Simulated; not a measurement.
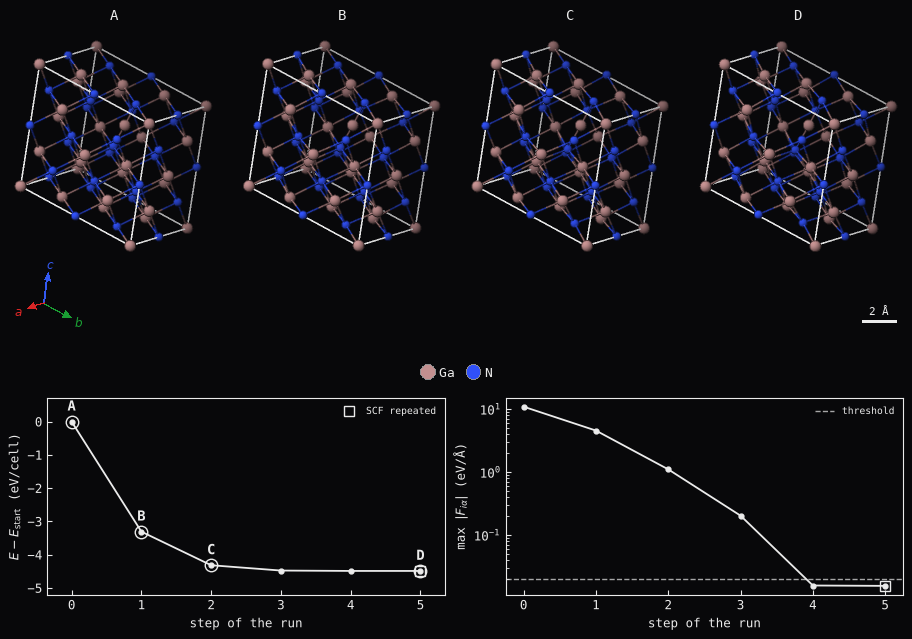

Frames of a relaxation of a defect cell of composition Ga$_{15}$N$_{16}$ (started half-way along a vacancy jump, in the symmetry of that start), marked on the history of the run. A ball-and-stick model of the cell of the calculation (origin shifted), seen slightly off an axis.

Computed with DFT PBE, scalar-relativistic, plane waves, PAW.

Input file:
```yaml
crystal:
  lattice:
    - [-4.2682623548, 4.2682623548, -4.2682623548]
    - [4.2682623548, 4.2682623548, 4.2682623548]
    - [4.2682623548, -4.2682623548, -4.2682623548]
  atoms:
    - { symbol: Ga, position: [0.125, -0.125, 0.0] }
    - { symbol: Ga, position: [0.5, 0.75, 0.75] }
    - { symbol: Ga, position: [0.75, 0.25, 0.0] }
    - { symbol: Ga, position: [0.25, 0.0, 0.75] }
    - { symbol: Ga, position: [0.5, 0.5, 0.0] }
    - { symbol: Ga, position: [0.0, 0.25, 0.75] }
    - { symbol: Ga, position: [0.75, 0.75, 0.5] }
    - { symbol: Ga, position: [0.5, 0.0, 0.5] }
    - { symbol: Ga, position: [0.75, 0.5, 0.75] }
    - { symbol: Ga, position: [0.0, 0.75, 0.25] }
    - { symbol: Ga, position: [0.25, 0.25, 0.5] }
    - { symbol: Ga, position: [0.0, 0.5, 0.5] }
    - { symbol: Ga, position: [0.75, 0.0, 0.25] }
    - { symbol: Ga, position: [0.5, 0.25, 0.25] }
    - { symbol: Ga, position: [0.25, 0.5, 0.25] }
    - { symbol: "N", position: [0.25, 0.5, 0.75] }
    - { symbol: "N", position: [0.0, 0.75, 0.75] }
    - { symbol: "N", position: [0.5, 0.5, 0.5] }
    - { symbol: "N", position: [0.75, 0.0, 0.75] }
    - { symbol: "N", position: [0.25, 0.75, 0.5] }
    - { symbol: "N", position: [0.5, 0.25, 0.75] }
    - { symbol: "N", position: [0.0, 0.0, 0.5] }
    - { symbol: "N", position: [0.75, 0.5, 0.25] }
    - { symbol: "N", position: [0.5, 0.75, 0.25] }
    - { symbol: "N", position: [0.75, 0.25, 0.5] }
    - { symbol: "N", position: [0.0, 0.5, 0.0] }
    - { symbol: "N", position: [0.25, 0.0, 0.25] }
    - { symbol: "N", position: [0.0, 0.25, 0.25] }
    - { symbol: "N", position: [0.75, 0.75, 0.0] }
    - { symbol: "N", position: [0.5, 0.0, 0.0] }
    - { symbol: "N", position: [0.25, 0.25, 0.0] }
basis:
  ecutwfc: 420
kpoints:
  mp_grid: { grid: [4, 4, 4] }
hamiltonian:
  xc: pbe
scf:
  occupations: { method: gaussian, width: 0.05 }
output:
  forces: true
  stress: true
  eigenvalues: true
  write_density: true
  write_potential: true
  elf: true
  volumetric_format: npy
relax:
  adjacent_minimum: "off"
  f_tol: 0.02
  max_steps: 60
  escape_saddle: false
```

Command:
```bash
dft run input.yaml --threads 4 --pin off --max-ram 2560MiB --backend cpu --events-out ev --progress --plain --runs-dir out
```

> Describe the path.

The largest moves, 0.27 Å, are those of N17 and N27. N17 goes along [−1 −1 −2]. Largest moves by element: N 0.27 Å, Ga 0.13 Å. The cell doesn't change. Some distances before and after: Ga1–N17 1.509 → 1.781 Å, Ga11–N27 2.134 → 1.962 Å, Ga11–N16 2.134 → 2.003 Å, Ga10–N27 2.134 → 2.264 Å. Bond angles that change, for instance: Ga7–N17–Ga12 90.0° → 107.5°, N27–Ga11–N28 90.0° → 102.7°, N16–Ga11–N27 180.0° → 167.4°. After 4 accepted moves (5 points after the start) the energy has fallen by 4.488 eV per cell of the calculation. The largest force component goes from 11 to 0.016 eV/Å. 1 step only repeated the SCF at the same geometry. The run took 86 s on 4 threads of Intel(R) Xeon(R) Processor @ 2.30GHz, on a shared host, peak memory 1.8 GiB. From step 0 to 1: N atoms move most (0.12 Å), energy −3.307 eV per cell of the calculation. From step 1 to 2: N atoms move most (0.10 Å), energy −1.009 eV per cell of the calculation. From step 2 to 5: N atoms move most (0.06 Å), energy −0.172 eV per cell of the calculation.

```
step  E − E(0), meV/atom  largest force component, eV/Å                         note
   0                0.00                        10.8607                             
   1             -106.69                         4.5370                             
   2             -139.24                         1.0989                             
   3             -144.40                         0.2022                             
   4             -144.78                         0.0157                             
   5             -144.78                         0.0155  same geometry, SCF repeated
```

Limits of the set-up: the cell has an odd number of electrons but was run without spin polarisation; the periodic images lie only 7.4 Å apart, so the values are limited by the cell's size.
